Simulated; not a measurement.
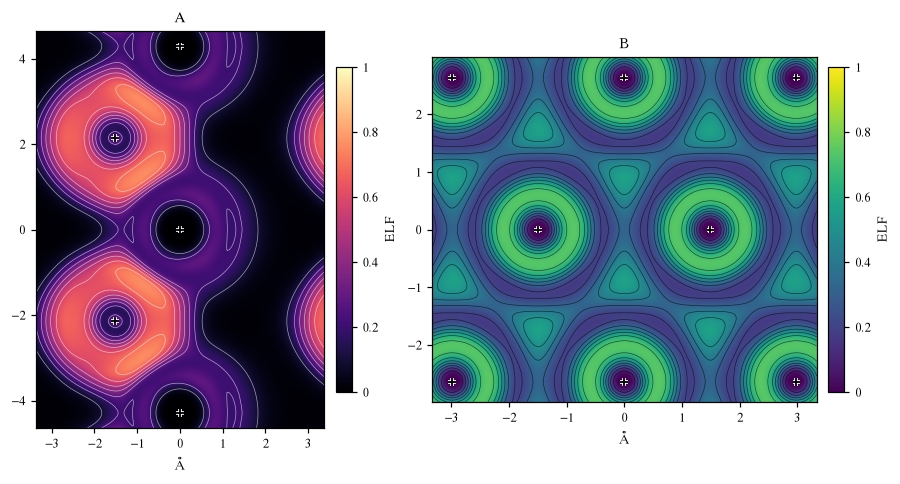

The electron localisation function of 2 systems, each on a plane through atoms (crosses mark nuclei in the plane).

Level of theory: DFT r2SCAN, scalar-relativistic, plane waves, PAW.

System 1: Ta, the (011) plane of the conventional cell. Space group I4/mmm; changed on purpose from its base cell (strain +0.000 along x and y, +0.030 along z, atoms carried along); computed pressure about −7 GPa in this cell; computed without spin polarisation.

System 2: InAs, the (101) plane of the conventional cell. Space group F222; changed on purpose from its base cell (strain -0.0750 x Voigt [1, -1, 0, 0, 0, 0], atoms carried along).

```cif
data_structure
_symmetry_space_group_name_H-M 'P 1'
_symmetry_Int_Tables_number 1
_cell_length_a 5.5944
_cell_length_b 6.0480
_cell_length_c 6.5016
_cell_angle_alpha 90.000
_cell_angle_beta 90.000
_cell_angle_gamma 90.000
_cell_volume 219.98
loop_
_atom_site_label
_atom_site_type_symbol
_atom_site_fract_x
_atom_site_fract_y
_atom_site_fract_z
_atom_site_occupancy
In1 In 0.50000 0.50000 0.00000 1
In2 In 0.00000 0.50000 0.50000 1
In3 In 0.00000 0.00000 0.00000 1
In4 In 0.50000 0.00000 0.50000 1
As1 As 0.75000 0.75000 0.25000 1
As2 As 0.25000 0.75000 0.75000 1
As3 As 0.25000 0.25000 0.25000 1
As4 As 0.75000 0.25000 0.75000 1
```

Q: Which map belongs to which system?

A: Panel A is system 2, InAs: the plane holds In and As. In–As (2.62 Å): the ELF peaks at about 0.75 between the atoms; a covalent bond. Panel B is system 1, Ta: the plane holds Ta. Ta–Ta (2.98 Å): the ELF is about 0.30 at the midpoint.

Timing: of two timed runs behind this (r2SCAN single point), the shorter took 49 s of wall time and the longer 89 s, on one thread of Intel Xeon at 2.5 GHz (Skylake/Cascade Lake). Launch command: `dft run input.yaml --threads 1 --pin off --max-ram 2560MiB --backend cpu --events-out ev --progress --plain --runs-dir out`. The hosts were shared, and the program was a development build.
